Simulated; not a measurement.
Given this structure:

```cif
data_structure
_symmetry_space_group_name_H-M 'P -6 m 2'
_symmetry_Int_Tables_number 187
_cell_length_a 2.9164
_cell_length_b 2.9164
_cell_length_c 3.9011
_cell_angle_alpha 90.000
_cell_angle_beta 90.000
_cell_angle_gamma 120.000
_cell_volume 28.74
loop_
_atom_site_label
_atom_site_type_symbol
_atom_site_symmetry_multiplicity
_atom_site_Wyckoff_symbol
_atom_site_fract_x
_atom_site_fract_y
_atom_site_fract_z
_atom_site_occupancy
W1 W 1 d 0.33333 0.66667 0.50000 1
N1 N 2 g 0.00000 0.00000 0.81825 1
```

### What does this file describe?

Formula: WN$_{2}$. It is primitive hexagonal, space group P-6m2 (No. 187). With Z = 1, the cell contains 1 W, 2 N. The W atoms are each bonded to six W and six N (2.92 Å to W, 2.09 Å to N). The coordination shell of N holds three W and one N (2.09 Å to W, 1.42 Å to N). The bonds build a three-dimensional framework.

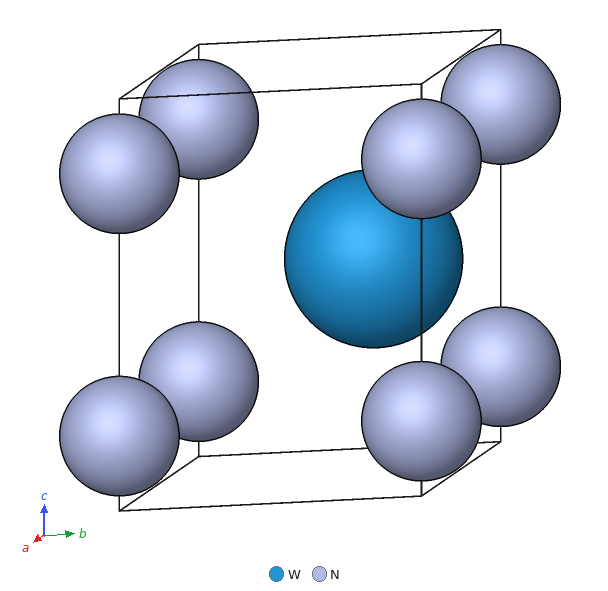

We look at a spheres-only model of the crystal slightly off an axis. The lines enclose the conventional unit cell; boundary atoms appear with their images.

It derives from a structure listed in the Materials Project. Earlier steps of the study may have refined or changed the cell and positions. A calculation with the program used it as input.

The PBE single point behind this (18 atoms in its input) took 1.5 s (wall time) on 4 threads of Arm Neoverse V2. Command: `dft run input.yaml --threads 4 --pin off --max-ram 5120MiB --backend cpu --events-out ev --progress --plain --runs-dir out`. The host was shared, so the time is rough. The program was a development build.
